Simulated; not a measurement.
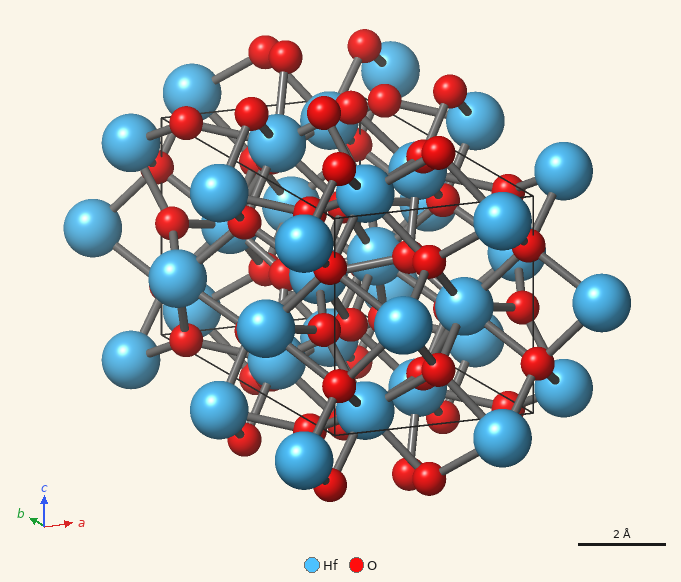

Ball-and-stick drawing of the structure, looking slightly off an axis. The wireframe shows the conventional unit cell. The bonded neighbours beyond the faces are included.

The cell measures a = 5.000 Å, b = 9.894 Å, c = 5.176 Å, α = 90.00°, β = 90.00°, γ = 90.00°.

The composition is HfO₂.

> What is the coordination of Hf?

Each Hf has seven O at about 2.0 to 2.2 Å. Some metal-metal contacts may not be counted.

> Describe the bonded network.

The bonds build a three-dimensional framework.

The model was built from a structure as deposited in the Crystallography Open Database. Earlier steps of the study, as a rule a relaxation of our own, may have changed the cell and positions, so they can lie some per cent off the listed ones. The program was used for an electronic-structure calculation on it.

Timing: the run behind this (24 atoms in its input, 3 SCF iterations) took 5.3 min on 4 threads of Intel Xeon at 2.5 GHz (Skylake/Cascade Lake), with a peak memory of 2.2 GiB. The host was shared, so the time is rough. The program was a development build.
